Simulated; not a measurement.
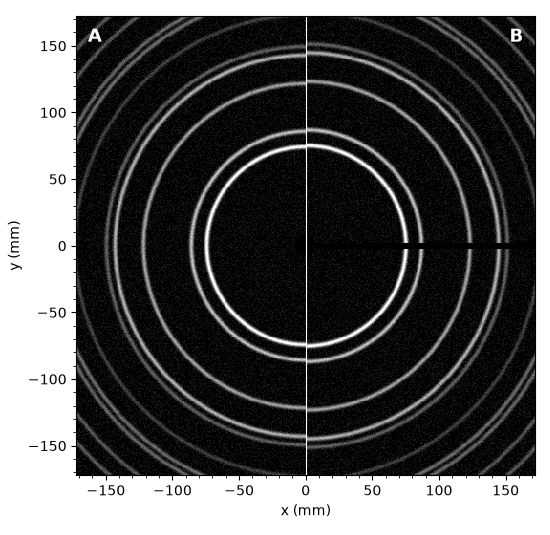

Simulated X-ray powder rings on a flat area detector normal to the beam: λ = 0.1665 Å, sample-to-detector distance 1020 mm, axes in mm from the beam centre, for a fine-grained powder without texture. Kinematic intensities with B = 0.5 Å² for all atoms, without absorption; brightness goes as intensity to the power 0.5, clipped at the top, with counting noise. Reflections closer than the ring width show as one ring. The left and right halves show two different samples, each scaled to its strongest ring.

Both are Pt in Fm-3m, with cells of different size. Origins: A, coordinates from a relaxation with the program, DFT, PBE, plane waves (420 eV) with PAW, scalar-relativistic; B, coordinates from a relaxation with the program, DFT, PBEsol, plane waves (420 eV) with PAW, scalar-relativistic.

Which half has the larger cell, and by how much?

Answer. Half A: the volume of B is 3.7 % smaller than that of A, and a larger cell draws the rings inwards on average.
A: a = 3.970 Å, b = 3.970 Å, c = 3.970 Å, α = 90.00°, β = 90.00°, γ = 90.00°; 111 at 74.2 mm (d = 2.29 Å), 200 at 85.8 mm (d = 1.985 Å), 220 at 121.6 mm (d = 1.403 Å), 311 at 142.9 mm (d = 1.197 Å).
B: a = 3.919 Å, b = 3.919 Å, c = 3.919 Å, α = 90.00°, β = 90.00°, γ = 90.00°; 111 at 75.2 mm (d = 2.26 Å), 200 at 86.9 mm (d = 1.960 Å), 220 at 123.2 mm (d = 1.386 Å), 311 at 144.8 mm (d = 1.182 Å).

Wall time of the runs: PBEsol relaxation, 2.4 s; PBE relaxation, 6.3 s. They ran on 4 threads (processor not recorded). This isn't a like-for-like benchmark. The program was a development build.
